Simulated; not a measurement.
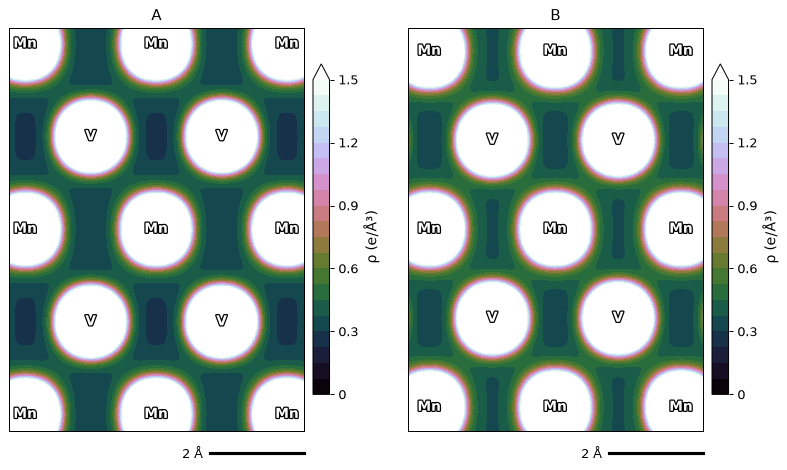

MnV. The valence pseudo-density of two cells that differ in size, on the (101) plane of each (indices in the axes of the calculation cell), at one length scale and on one colour scale: A has 11.0 Å³ an atom and B 9.8.

Theory: DFT, LDA, PAW with the program's default frozen-core files, scalar-relativistic.

Core electrons are frozen (PAW), and the valence fields are smoothed inside the atomic spheres.

The larger cell:

```
CELL_PARAMETERS angstrom
2.79992 0.00000 0.00000
0.00000 2.79992 0.00000
0.00000 0.00000 2.79992
ATOMIC_POSITIONS crystal
Mn 0.00000 0.00000 0.00000
V 0.50000 0.50000 0.50000
```

The smaller cell: a = 2.692 Å, b = 2.692 Å, c = 2.692 Å, α = 90.00°, β = 90.00°, γ = 90.00°.

Question: What does the compression do to the bonding and the properties?

Answer: From the larger cell to the smaller, Mn–V goes from 2.42 to 2.33 Å, and the density at its midpoint from 0.4 to 0.47 e/Å³; the pressure goes from 3.2 to 48 GPa.

Of two timed runs behind this (inputs of 2 atoms), the shorter needed 2.3 s of wall time and the longer 3.1 s, on one thread of Intel Xeon Platinum 8259CL (Skylake/Cascade Lake). The hosts were shared, and the program was a development build.
